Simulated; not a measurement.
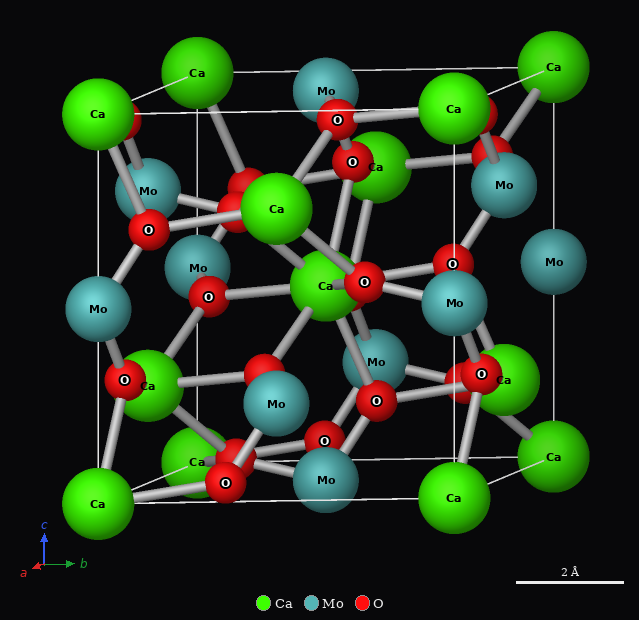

The image is a ball-and-stick drawing of a crystal, viewed slightly off an axis. The unit cell is outlined; an atom on or near a face, edge or corner is repeated at each equivalent position.

Cell constants: a = 6.75 Å, b = 6.75 Å, c = 7.36 Å, α = 90.00°, β = 90.00°, γ = 113.86°.

The composition is CaMoO4.

What are the neighbours of Ca?

Answer. Eight O at about 2.4 Å.

Describe the bonded network.

Answer. With all bonds counted the structure is a three-dimensional framework. Leaving out the bonds to Ca, what remains is separate MoO4 groups.

The starting point was a structure listed in the Materials Project. The atoms were relaxed in a fixed cell with DFT PBEsol, scalar-relativistic, plane waves, PAW.

Timing: the PBEsol relaxation behind this (24 atoms in its input) took 9.4 s on 8 threads of Intel Xeon Platinum 8259CL (Skylake/Cascade Lake), with a peak memory of 1.1 GiB. The host was shared, and the program was a development build.
